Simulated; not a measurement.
**Sn8S15 (charge +2): geometry relaxation (part 3 of 3)**

Sn8S15 (defect cell, 23 atoms in the cell, total charge +2); DFT PBE+D3(BJ), scalar-relativistic, plane waves, PAW, no spin polarisation; cutoff 420 eV, 2×2×2 k-mesh, Gaussian smearing of 0.01 eV. The structure derives from a Materials Project entry. It belongs to a series of runs on one base structure; here: S vacancy (site b), charge +2, atoms relaxed at the host's cell.

Geometry of the input (Å; fractional positions):
```
-3.6685  6.3540  0.0000
-3.6685  -6.3540  0.0000
0.0000  0.0000  11.6527
Sn 0.1952  0.3592  0.6071
Sn 0.6571  0.3585  0.6100
Sn 0.1705  0.8420  0.6296
Sn 0.6740  0.8409  0.6464
Sn 0.8294  0.1602  0.1254
Sn 0.3295  0.1603  0.1226
Sn 0.8290  0.6596  0.1244
Sn 0.3292  0.6596  0.1244
S  0.3411  0.1833  0.7499
S  0.8435  0.6438  0.7574
S  0.2996  0.6434  0.7570
S  0.1648  0.3262  0.2509
S  0.6600  0.3262  0.2510
S  0.1631  0.8276  0.2505
S  0.6641  0.8297  0.2504
S  0.4969  0.4952  0.9976
S  -0.0061  0.4891  0.9993
S  0.4962  0.9926  0.9965
S  -0.0051  0.9926  0.9966
S  0.5061  0.0129  0.5054
S  0.0060  0.0126  0.5052
S  0.5215  0.5429  0.4909
S  0.0013  0.5032  0.4952
```

Output, continued
```
  k-point 7: bands = ["-15.5978", "-15.5249", "-15.5153", "-15.5092", "-15.4811", "-15.4745", "-15.4505", "-15.4469", "-15.4296", "-15.4287", "-15.4254", "-15.4056", "-15.3807", "-15.3666", "-15.3594", "-15.2249", "-15.2222", "-15.1642", "-15.1636", "-15.1597", "-14.1614", "-14.1600", "-14.1535", "-14.1510", "-14.1112", "-14.1087", "-14.0930", "-14.0919", "-14.0718", "-14.0709", "-14.0670", "-14.0656", "-14.0498", "-14.0477", "-14.0470", "-14.0464", "-14.0436", "-14.0424", "-14.0206", "-14.0204", "-7.5899", "-7.2106", "-6.3949", "-6.3681", "-6.2686", "-6.1796", "-5.9908", "-5.7692", "-5.6298", "-5.1277", "-5.1268", "-4.7087", "-4.7008", "-4.3708", "-4.3681", "-1.1473", "-1.0354", "-0.2599", "0.0289", "0.1175", "0.1237", "1.1598", "1.1943", "1.5198", "1.8180", "2.0759", "2.2893", "2.3740", "2.6809", "2.8248", "2.8280", "3.0550", "3.1123", "3.3508", "3.3704", "3.3971", "3.5716", "3.7295", "3.7601", "3.8739", "4.0397", "4.2042", "4.2987", "4.4153", "4.4925", "4.6134", "4.9585", "5.0011", "5.0611", "5.1489", "5.2930", "5.4120", "5.6106", "5.7499", "5.9686", "6.0164", "6.1489", "6.2293", "6.4853", "6.4907", "7.2182", "7.4390", "7.8344", "7.9490", "8.6729", "9.1371", "9.1666", "9.2193", "9.2932", "10.1296", "10.4024", "10.5895", "10.8274", "11.3879", "11.4976", "11.5539", "11.6534", "11.7173", "11.7883", "11.8925", "12.2037", "12.3362", "12.3541"]
--- Relaxed structure (5 steps of the walk, 5 accepted, 0 SCFs on fresh bases) ---
  F+E_penalty+E_count = -61752.36709129 eV   max|allowed force component| = 5.797e-3 eV/Å
  atoms:
    - { symbol: Sn, position: [0.19196466682991536, 0.34879445561265515, 0.6170881507203135] }
    - { symbol: Sn, position: [0.6553512603511696, 0.34873874353141615, 0.6170367312018744] }
    - { symbol: Sn, position: [0.16752510422385658, 0.8365295685700126, 0.6355649798340522] }
    - { symbol: Sn, position: [0.6551829053565937, 0.8117951180798593, 0.6174342259013471] }
    - { symbol: Sn, position: [0.8325874429330922, 0.1661893656256409, 0.1231992230940204] }
    - { symbol: Sn, position: [0.33285567795704085, 0.16676916023202032, 0.12435107801914849] }
    - { symbol: Sn, position: [0.8320732201976337, 0.6659027614558513, 0.12434831369867864] }
    - { symbol: Sn, position: [0.33278906320375645, 0.6659159939413284, 0.12434007747836422] }
    - { symbol: S, position: [0.33762767606557664, 0.17643039352254458, 0.7561918592692908] }
    - { symbol: S, position: [0.8272808213961266, 0.665937356148701, 0.7563972658929746] }
    - { symbol: S, position: [0.33717535138926014, 0.6658861357170376, 0.7564189875560455] }
    - { symbol: S, position: [0.16484644108235358, 0.3323614989294404, 0.25017511351769234] }
    - { symbol: S, position: [0.6664219475739239, 0.33229692487038864, 0.2501573896713149] }
    - { symbol: S, position: [0.16592608686488097, 0.8328564429562115, 0.2524041958717956] }
    - { symbol: S, position: [0.6665567310786451, 0.8341388854502675, 0.2501353318736272] }
    - { symbol: S, position: [0.49928647796169645, 0.4996581127896152, 0.9980073797675809] }
    - { symbol: S, position: [-0.00036099848237541865, 0.5003161777244579, 0.9970231505769124] }
    - { symbol: S, position: [0.49837484788916725, 0.9990826255052317, 0.9970968004675026] }
    - { symbol: S, position: [-0.00031045655632139235, 0.9991072202796365, 0.9971005384502339] }
    - { symbol: S, position: [0.5080627908225817, 0.006516071705044979, 0.5059527565579804] }
    - { symbol: S, position: [-0.0029600671884594926, 0.006645677293158464, 0.5059854871049713] }
    - { symbol: S, position: [0.5009008594071003, 0.5032694039568429, 0.4816918386239259] }
    - { symbol: S, position: [-0.002482845057215216, 0.4965176942026365, 0.5056824759503515] }
```

Trajectory as extended XYZ (Å, eV, eV/Å), 4 of the 5 frames kept, from step=1 to step=5
```
23
Lattice="-3.6685 6.3540 0.0000 -3.6685 -6.3540 0.0000 0.0000 0.0000 11.6527" Properties=species:S:1:pos:R:3:forces:R:3 step=1 energy=-61752.03427
Sn   -2.0335   -1.0420    7.0749   -0.0289   0.1740   0.0830
Sn   -3.7257    1.8971    7.1081    0.1494   0.2451  -0.1622
Sn   -3.7144   -4.2664    7.3369   -0.1254   0.0939   0.0096
Sn   -5.5576   -1.0605    7.5323    0.5917   0.0510  -0.5495
Sn   -3.6303    4.2516    1.4614    0.1162   0.0661   0.0446
Sn   -1.7968    1.0748    1.4283   -0.0488  -0.0279  -0.0320
Sn   -5.4607    1.0765    1.4496    0.0440  -0.1573  -0.0042
Sn   -3.6274   -2.0997    1.4498   -0.1142   0.1167  -0.0069
S    -1.9236    1.0028    8.7383    0.0521  -0.0657  -0.0253
S    -5.4563    1.2685    8.8252   -0.1382  -0.5424   0.2188
S    -3.4596   -2.1845    8.8208   -0.5339   0.2151   0.1295
S    -1.8013   -1.0259    2.9240    0.0214  -0.0437   0.0069
S    -3.6180    2.1213    2.9245   -0.0280   0.0402   0.0052
S    -3.6345   -4.2226    2.9195    0.0161   0.0083   0.1379
S    -5.4798   -1.0521    2.9175    0.0245   0.0157   0.0118
S    -3.6396    0.0108   11.6252    0.0021   0.0011  -0.0485
S    -1.7717   -3.1467   11.6445   -0.0907  -0.0519  -0.0878
S    -5.4614   -3.1539   11.6123    0.0312  -0.0102  -0.0097
S    -3.6225   -6.3395   11.6127    0.0042   0.0330  -0.0115
S    -1.9038    3.1337    5.8893   -0.1823   0.4080   0.2054
S    -0.0683   -0.0419    5.8866    0.3028  -0.2988   0.1064
S    -3.9050   -0.1360    5.7204   -0.1481  -0.1260  -0.0948
S    -1.8507   -3.1893    5.7708    0.0822  -0.1445   0.0725
23
Lattice="-3.6685 6.3540 0.0000 -3.6685 -6.3540 0.0000 0.0000 0.0000 11.6527" Properties=species:S:1:pos:R:3:forces:R:3 step=2 energy=-61752.25754
Sn   -2.0595   -1.0286    7.0947    0.4741  -0.0023   0.0729
Sn   -3.7200    1.8981    7.1075   -0.1401   0.2696   0.2291
Sn   -3.7424   -4.2540    7.3566    0.2383  -0.2281   0.0829
Sn   -5.4134   -1.0373    7.4033   -0.3155   0.2284  -0.0564
Sn   -3.6173    4.2593    1.4562   -0.1400  -0.0604  -0.1133
Sn   -1.8028    1.0716    1.4290    0.0790   0.0265   0.0781
Sn   -5.4584    1.0553    1.4524   -0.0919   0.2013  -0.0097
Sn   -3.6445   -2.0868    1.4526    0.1456  -0.1681   0.0066
S    -1.9273    0.9926    8.7528   -0.0307   0.0345  -0.1021
S    -5.4765    1.1456    8.8294   -0.0454  -0.2246  -0.0479
S    -3.5715   -2.1327    8.8490   -0.2324  -0.0088  -0.0365
S    -1.7966   -1.0374    2.9212   -0.0128   0.0596  -0.0528
S    -3.6261    2.1313    2.9213    0.0489  -0.0401  -0.0493
S    -3.6313   -4.2208    2.9360   -0.0425  -0.0214  -0.0624
S    -5.4800   -1.0518    2.9362    0.0270   0.0126  -0.0637
S    -3.6391    0.0113   11.6090   -0.0096  -0.0012   0.1068
S    -1.7899   -3.1571   11.6474   -0.0060  -0.0065  -0.0397
S    -5.4549   -3.1597   11.6065   -0.0537   0.0347   0.0862
S    -3.6251   -6.3306   11.6065    0.0076  -0.0601   0.0926
S    -1.9386    3.2172    5.9219    0.0401   0.0152  -0.0246
S    -0.0154   -0.1002    5.9379   -0.0084  -0.0773   0.0473
S    -3.8617   -0.1073    5.6376    0.1993   0.0365  -0.2190
S    -1.8506   -3.2019    5.8078   -0.1305  -0.0199   0.0743
23
Lattice="-3.6685 6.3540 0.0000 -3.6685 -6.3540 0.0000 0.0000 0.0000 11.6527" Properties=species:S:1:pos:R:3:forces:R:3 step=4 energy=-61752.36514
Sn   -1.9985   -1.0076    7.1894    0.0110  -0.0050  -0.0041
Sn   -3.6953    1.9374    7.1871   -0.0070  -0.0009   0.0210
Sn   -3.6960   -4.2591    7.4018    0.0306   0.0114  -0.0070
Sn   -5.3955   -1.0055    7.2035   -0.0161   0.0152   0.0011
Sn   -3.6519    4.2432    1.4411   -0.0127  -0.0029  -0.0420
Sn   -1.8234    1.0628    1.4440    0.0300   0.0114   0.0202
Sn   -5.4825    1.0634    1.4491   -0.0292   0.0144  -0.0009
Sn   -3.6529   -2.1065    1.4487    0.0026  -0.0282   0.0099
S    -1.8912    1.0160    8.8065   -0.0254   0.0042   0.0192
S    -5.4872    1.0215    8.8139   -0.0041   0.0053   0.0002
S    -3.6868   -2.0947    8.8158   -0.0027  -0.0293  -0.0036
S    -1.8134   -1.0552    2.9167   -0.0156   0.0145  -0.0101
S    -3.6528    2.1304    2.9154    0.0093  -0.0197   0.0016
S    -3.6524   -4.2295    2.9395   -0.0144  -0.0045  -0.0107
S    -5.4966   -1.0571    2.9177    0.0208   0.0056  -0.0087
S    -3.6543    0.0056   11.6246   -0.0054  -0.0028   0.0247
S    -1.8221   -3.1722   11.6204    0.0091   0.0031  -0.0036
S    -5.4815   -3.1719   11.6183   -0.0165   0.0005   0.0091
S    -3.6511   -6.3422   11.6185   -0.0083  -0.0123   0.0094
S    -1.9056    3.1814    5.8979    0.0341  -0.0012  -0.0108
S    -0.0294   -0.0744    5.9017    0.0340   0.0115  -0.0261
S    -3.7039   -0.0294    5.6157    0.0234   0.0079  -0.0149
S    -1.8184   -3.1801    5.8858   -0.0475   0.0018   0.0262
23
Lattice="-3.6685 6.3540 0.0000 -3.6685 -6.3540 0.0000 0.0000 0.0000 11.6527" Properties=species:S:1:pos:R:3:forces:R:3 step=5 energy=-61752.36709
Sn   -1.9838   -0.9965    7.1907    0.0003   0.0030  -0.0009
Sn   -3.6835    1.9482    7.1901    0.0012  -0.0002  -0.0012
Sn   -3.6834   -4.2509    7.4060    0.0032   0.0030   0.0048
Sn   -5.3816   -0.9951    7.1948    0.0036   0.0009  -0.0003
Sn   -3.6640    4.2343    1.4356   -0.0002  -0.0007  -0.0028
Sn   -1.8329    1.0553    1.4490   -0.0009  -0.0004  -0.0014
Sn   -5.4953    1.0559    1.4490   -0.0004  -0.0023   0.0004
Sn   -3.6638   -2.1167    1.4489   -0.0025   0.0009   0.0009
S    -1.8858    1.0243    8.8117    0.0034  -0.0004  -0.0002
S    -5.4779    1.0252    8.8141   -0.0013   0.0002  -0.0035
S    -3.6797   -2.0886    8.8143   -0.0010  -0.0011  -0.0036
S    -1.8240   -1.0644    2.9152   -0.0006  -0.0005   0.0017
S    -3.6638    2.1230    2.9150   -0.0025  -0.0012   0.0029
S    -3.6640   -4.2377    2.9412   -0.0006  -0.0017  -0.0033
S    -5.5053   -1.0648    2.9147   -0.0005   0.0002   0.0024
S    -3.6646   -0.0024   11.6295   -0.0002   0.0009   0.0021
S    -1.8341   -3.1813   11.6180    0.0003  -0.0009   0.0009
S    -5.4934   -3.1815   11.6189   -0.0027  -0.0029  -0.0016
S    -3.6641   -6.3503   11.6189   -0.0029  -0.0004  -0.0014
S    -1.8877    3.1868    5.8957   -0.0033   0.0011  -0.0002
S    -0.0135   -0.0610    5.8961   -0.0003  -0.0026  -0.0002
S    -3.6838   -0.0150    5.6130    0.0019   0.0008   0.0036
S    -1.8124   -3.1707    5.8926    0.0058   0.0041   0.0011
```

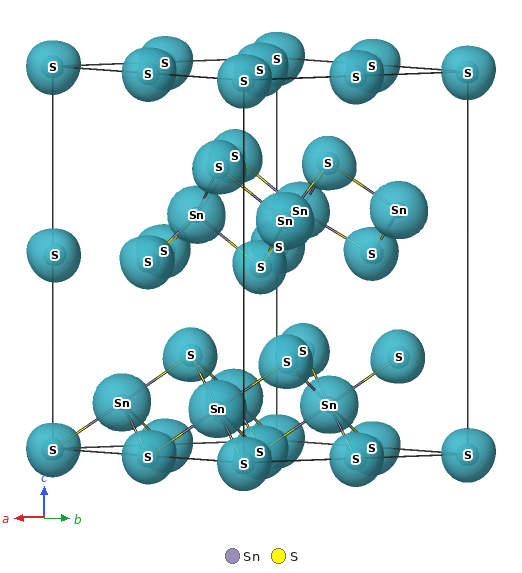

**Figure 1.** Isosurface of the valence pseudo-density at 0.8 e/Å³ (cyan), seen at an oblique angle. Sticks mark near contacts. The outline is the calculation cell. At this value the density breaks into separate islands; it holds about 55 % of the electrons treated as valence (semicore included). It is pinched off along the Sn–S (2.52 Å), Sn–S (2.58 Å) and Sn–S (2.64 Å) contacts. On the grid the lowest density along these lines, outside the cores, is 0.48 e/Å³ (Sn–S, 2.52 Å), 0.43 e/Å³ (Sn–S, 2.58 Å) and 0.39 e/Å³ (Sn–S, 2.64 Å). The fields are those of the smooth PAW valence density.

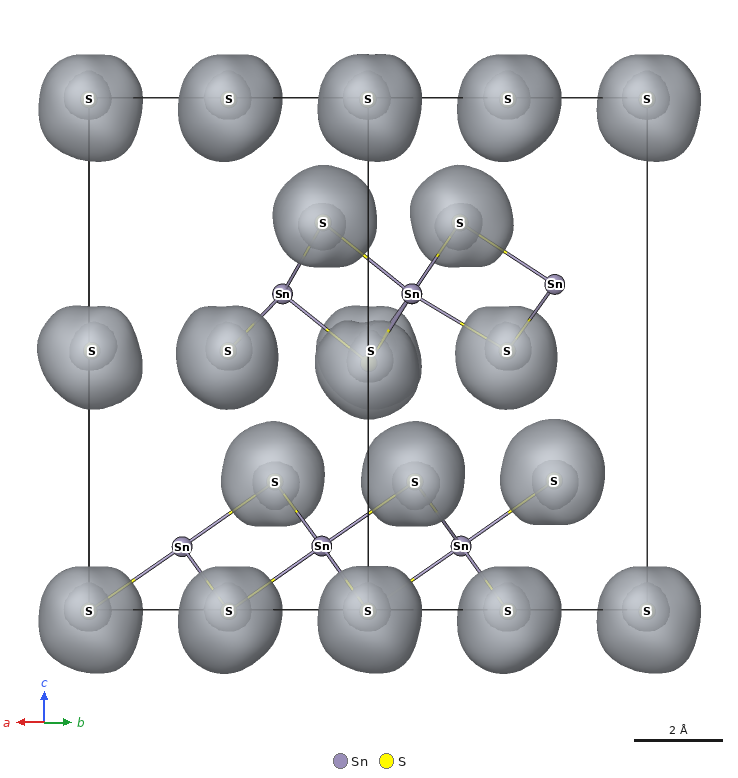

**Figure 2.** Isosurface of the ELF at 0.7 (grey), seen along [110]. Only the valence region is drawn (cores and ρ < 0.01 e/Å³ removed). Sticks mark near contacts. The outline is the calculation cell. Along the contacts the grid gives the following. Sn–S (2.52 Å): the ELF is about 0.55 at the midpoint. Sn–S (2.58 Å): the ELF is about 0.55 at the midpoint.

Results in brief

| quantity | value |
| --- | --- |
| outcome | converged |
| electrons treated | 200 |
| free energy | −61752.3671 eV |
| Fermi energy | 6.540 eV |
| gap on the k-point mesh | 0.06 eV |
| final volume | 543.24 Å³ |
| largest force (length of the vector) at the end | 0.007 eV/Å |
| hardware | 4 threads of Arm Neoverse V2, 24 GiB of memory available, shared host |
| wall time | 52 s (CPU time 3.4 min) |
| peak memory | 1.8 GiB |

The cell is charged and computed with a neutralising background, so its energy and pressure depend on the cell and aren't those of a real crystal. The mesh needn't hold the band edges, so the true gap of this method can differ. The k-point mesh may be coarse for a cell of this size, so the results may not be converged.
